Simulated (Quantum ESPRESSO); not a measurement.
## A series of single points on CdS

System: CdS (P3m1, 2 atoms in the cell).
Method: Kohn-Sham DFT of a periodic cell, PBE, SSSP 1.3 efficiency PBE, no spin polarisation (Quantum ESPRESSO 7.5).

The 7 runs differ only in the geometry, by an even scaling of the cell at fixed fractional positions. The structure derives from a Materials Project entry.

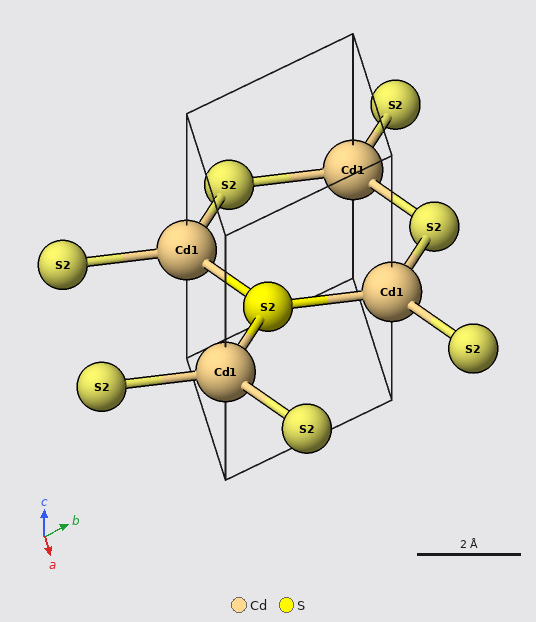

Figure 1. The structure of run 4 (ball-and-stick view of the cell of the calculation, seen at an oblique angle; neighbours outside the cell are drawn fainter; atoms are numbered from 1 in the order of the input). An atom can appear more than once, as a periodic image.

### The input of run 4
```
&CONTROL
  calculation = 'scf'
  prefix = 'pwscf'
  outdir = './tmp'
  pseudo_dir = './pseudo'
  tprnfor = .true.
  tstress = .true.
  disk_io = 'low'
/
&SYSTEM
  ibrav = 0
  nat = 2
  ntyp = 2
  ecutwfc = 60
  ecutrho = 480
  nbnd = 15
  occupations = 'smearing'
  smearing = 'fd'
  degauss = 0.00367493
/
&ELECTRONS
  conv_thr = 4d-10
  electron_maxstep = 120
  mixing_beta = 0.5
/
ATOMIC_SPECIES
Cd   112.4140 Cd.pbe-dn-rrkjus_psl.0.3.1.UPF
S     32.0600 s_pbe_v1.4.uspp.F.UPF
CELL_PARAMETERS angstrom
   4.2611695877    0.0000000000    0.0000000000
  -2.1305847939    3.6902811128    0.0000000000
   0.0000000000    0.0000000000    5.8041729400
ATOMIC_POSITIONS crystal
Cd     0.0000000000    0.0000000000    0.4426919200
S      0.6666666667    0.3333333333    0.4343080800
K_POINTS automatic
7 7 5 0 0 0
```

### File pp_density.in of run 4
```
&INPUTPP
  prefix = 'pwscf'
  outdir = './tmp'
  filplot = 'density.dat'
  plot_num = 0
/
&PLOT
  nfile = 1
  filepp(1) = 'density.dat'
  iflag = 3
  output_format = 6
  fileout = 'density.cube'
/
```

### File pp_potential.in of run 4
```
&INPUTPP
  prefix = 'pwscf'
  outdir = './tmp'
  filplot = 'potential.dat'
  plot_num = 11
/
&PLOT
  nfile = 1
  filepp(1) = 'potential.dat'
  iflag = 3
  output_format = 6
  fileout = 'potential.cube'
/
```

Command:
```bash
OMP_NUM_THREADS=1 pw.x -in pw.in > pw.out
OMP_NUM_THREADS=1 pp.x -in pp_density.in > pp_density.out
OMP_NUM_THREADS=1 pp.x -in pp_potential.in > pp_potential.out
```

Run 3 has the same physical settings and fractional positions; its lattice vectors (Å) are:
```
   4.232570    0.000000    0.000000
  -2.116285    3.665513    0.000000
   0.000000    0.000000    5.765218
```

### Results, with one run withheld

```csv
run,volume per atom (Å³),"free energy per atom, from the lowest run given (meV)",pressure (GPa),gap on the mesh (eV)
1,42.897,12.88,1.76,1.55
2,43.810,4.79,1.03,1.52
3,44.722,?,?,?
4,45.635,0.00,−0.20,1.45
5,46.548,2.50,−0.72,1.41
6,47.460,7.80,−1.18,1.37
7,48.373,15.62,−1.60,1.30
```

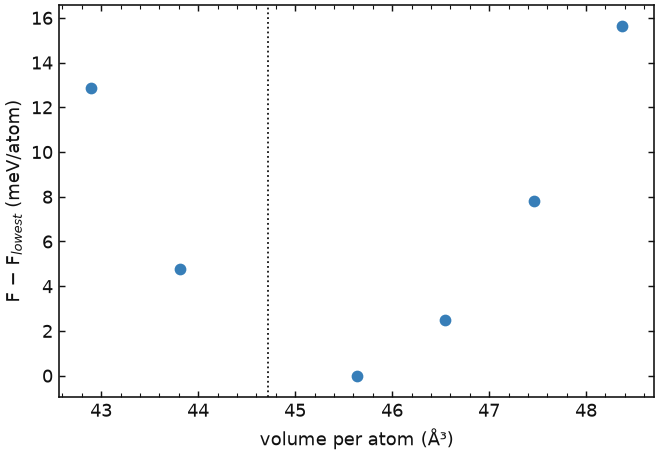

Figure 2. Free energy per atom of the runs given; the dotted line marks run 3.

What should run 3 give?

A cubic polynomial in V^(−2/3) (the Birch–Murnaghan form), fitted to the 6 runs given, misses them by under 0.01 meV per atom. With x = V^(−2/3) − 0.07821 Å⁻², it reads F = 0.10456 − 1228.5 x + 1.4522e+06 x² + 5.3793e+06 x³ (meV per atom). At run 3 it gives 0.64 meV per atom, and the run itself gives 0.64. The slope of the fit gives a pressure −dF/dV of 0.41 GPa there, and the run prints 0.38 GPa. The fit has its minimum at 45.352 Å³ per atom, where V d²F/dV² gives 28.3 GPa. Cell shape and fractional positions are held, so this is the stiffness under even scaling; the relaxed bulk modulus wasn't computed and can be far lower in a crystal of layers, chains or molecules like this one. The gap on the mesh goes, without turning, from 1.55 eV in run 1 to 1.30 eV in run 7; run 3 has 1.48 eV. These are gaps of this functional on this mesh, which can miss the band edges; they aren't the measured gap.

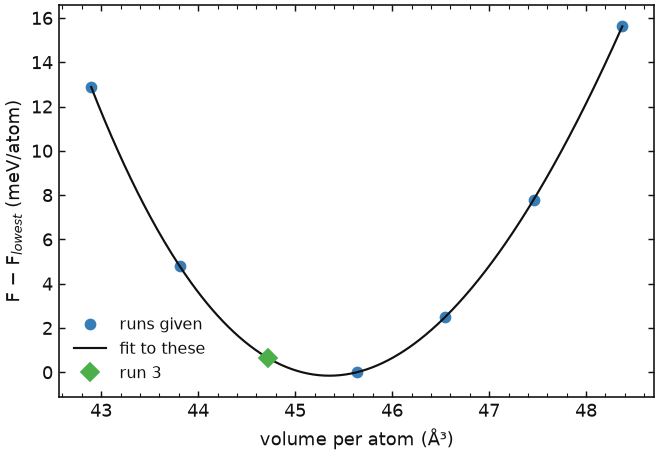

Figure 3. The fit and the withheld run.

### Some lines of the output (run 3)
```
[...]
     total energy              =    -146.37484939 Ry
     total energy              =    -146.40228719 Ry
     total energy              =    -146.40333125 Ry
     total energy              =    -146.40350085 Ry
     total energy              =    -146.40351840 Ry
     total energy              =    -146.40352816 Ry
     total energy              =    -146.40352878 Ry
     total energy              =    -146.40352893 Ry
     total energy              =    -146.40352894 Ry
     the Fermi energy is     1.0738 ev
!    total energy              =    -146.40352894 Ry
     The total energy is F=E-TS. E is the sum of the following terms:
     Computing stress (Cartesian axis) and pressure
          total   stress  (Ry/bohr**3)                   (kbar)     P=        3.85
```

Timing: 7 timed runs behind this (PBE single point; inputs of 2 atoms) took 47 to 58 s of wall time each (median 51 s), on one thread of Intel Xeon Platinum 8488C (Sapphire Rapids). The hosts were shared with other jobs, which can slow a run.
